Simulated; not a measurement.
```cif
data_structure
_symmetry_space_group_name_H-M 'P 1'
_symmetry_Int_Tables_number 1
_cell_length_a 7.5313
_cell_length_b 7.5313
_cell_length_c 7.5313
_cell_angle_alpha 90.000
_cell_angle_beta 90.000
_cell_angle_gamma 90.000
_cell_volume 427.18
loop_
_atom_site_label
_atom_site_type_symbol
_atom_site_fract_x
_atom_site_fract_y
_atom_site_fract_z
_atom_site_occupancy
Sc1 Sc 0.00000 0.00000 0.00000 1
Sc2 Sc 0.50000 0.50000 0.00000 1
Sc3 Sc 0.50000 0.00000 0.50000 1
Sc4 Sc 0.00000 0.50000 0.50000 1
Sc5 Sc 0.25000 0.25000 0.25000 1
Sc6 Sc 0.75000 0.75000 0.25000 1
Sc7 Sc 0.75000 0.25000 0.75000 1
Sc8 Sc 0.25000 0.75000 0.75000 1
Al1 Al 0.62500 0.12500 0.12500 1
Al2 Al 0.12500 0.62500 0.12500 1
Al3 Al 0.12500 0.12500 0.62500 1
Al4 Al 0.62500 0.62500 0.62500 1
Al5 Al 0.62500 0.37500 0.37500 1
Al6 Al 0.12500 0.87500 0.37500 1
Al7 Al 0.12500 0.37500 0.87500 1
Al8 Al 0.62500 0.87500 0.87500 1
Al9 Al 0.87500 0.12500 0.37500 1
Al10 Al 0.37500 0.62500 0.37500 1
Al11 Al 0.37500 0.12500 0.87500 1
Al12 Al 0.87500 0.62500 0.87500 1
Al13 Al 0.87500 0.37500 0.12500 1
Al14 Al 0.37500 0.87500 0.12500 1
Al15 Al 0.37500 0.37500 0.62500 1
Al16 Al 0.87500 0.87500 0.62500 1
```

Space group Fd-3m; a cell that goes back to a database of computed crystals (as listed there, or changed since), not necessarily the ambient phase.

Level of theory: DFT r2SCAN, scalar-relativistic, plane waves, PAW.

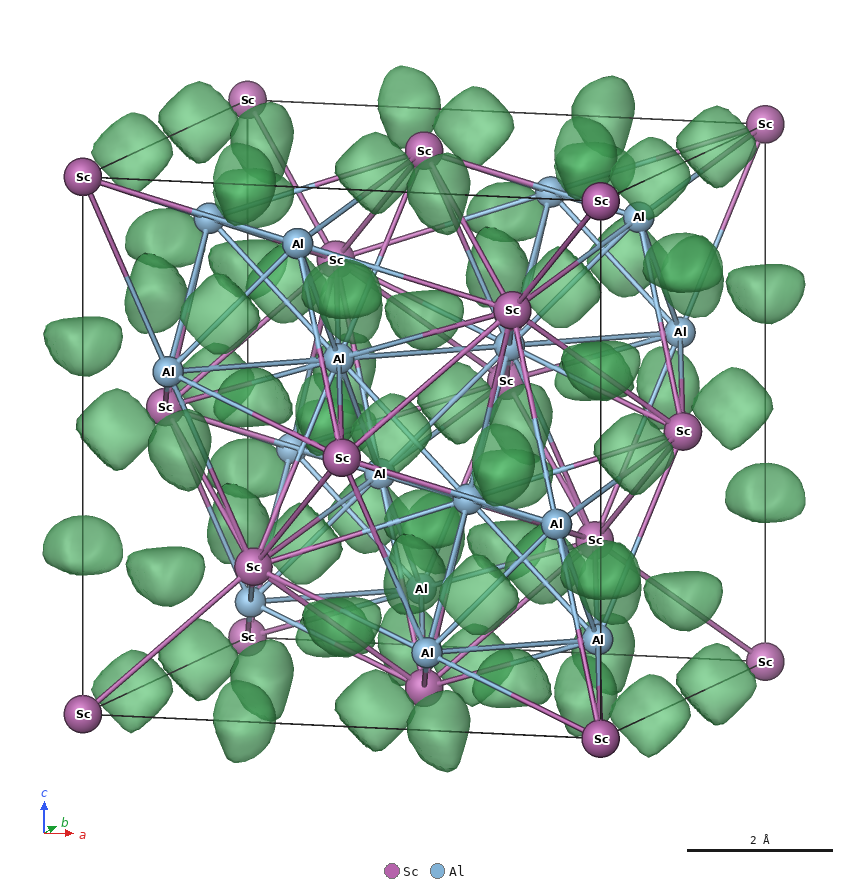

ScAl2. Isosurface of the electron localisation function at 0.7 (green), seen slightly off an axis. Only the valence region is drawn (cores and ρ < 0.01 e/Å³ removed). Sticks mark near contacts.

Core electrons are frozen (PAW), and the valence fields are smoothed inside the atomic spheres.

### Identify the bonds, lone pairs and shells in this picture.

At this value the surface marks out 48 pockets between the atoms, centred on no nucleus (multi-centre or interstitial), counted in one cell of 24 atoms. Regions shared between cells count once.

Values along some short contacts:
Al–Al (2.66 Å): the ELF peaks at about 0.70 between the atoms. Sc–Al (3.12 Å): the ELF peaks at about 0.60 in the valence shell of Al, 1.1 Å from its nucleus, and is about 0.35 at the midpoint.

### Does the calculation give a band gap?

It is metallic or semimetallic at this level of theory: no gap opens.

The run behind this (6 atoms in its input) needed 19 s of wall time on one thread of Intel Xeon Platinum 8375C (Ice Lake), with a peak memory of 0.75 GiB. The command was `dft run input.yaml --threads 1 --pin off --max-ram 2560MiB --backend cpu --events-out ev --progress --plain --runs-dir out`. The host was shared, so the time is rough. The program was a development build.
